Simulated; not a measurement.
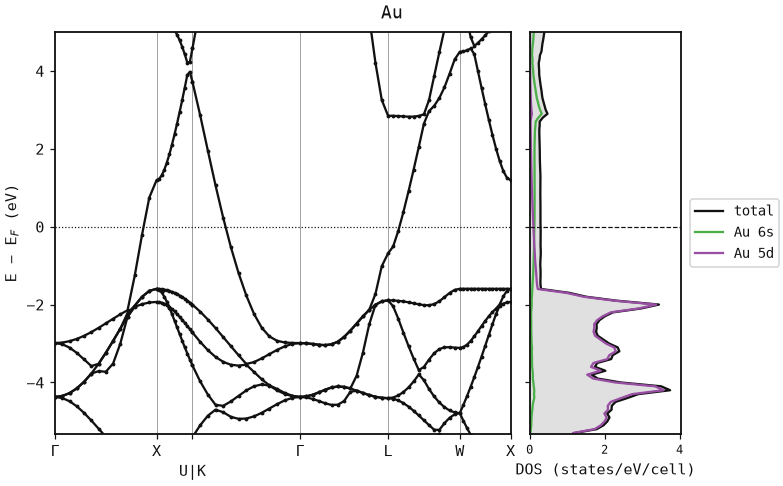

Band structure and density of states. Energies are counted from the Fermi level. The partial curves are projected on Löwdin-orthogonalised atomic shells; they sum to less than the total at higher energies, where shells without a projector contribute.

Which Bravais lattice do the labels of the path belong to?

A face-centred cubic lattice: the path Γ–X–U|K–Γ–L–W–X runs through the special points of its Brillouin zone.

Calculation on Au, space group Fm-3m, 1 atom in the cell.

DFT PBE, scalar-relativistic, plane waves, PAW, no spin polarisation, 18×18×18 k mesh, Gaussian smearing of 0.1 eV.

Metal, semiconductor or insulator?

A metal: 1 band crosses the Fermi level along this path.

What is the density of states at the Fermi level?

The density of states at the Fermi level is about 0.29 per eV and cell (mean within 0.25 eV).

Spin-orbit coupling is left out, which matters for Au.

A run of the PBE single point behind this needed 8.6 s of wall time on one thread of Intel Xeon Platinum 8488C (Sapphire Rapids). Command: `dft run input.yaml --threads 1 --pin off --max-ram 2560MiB --backend cpu --events-out ev --progress --plain --runs-dir out`. The host was shared, and the program was a development build.
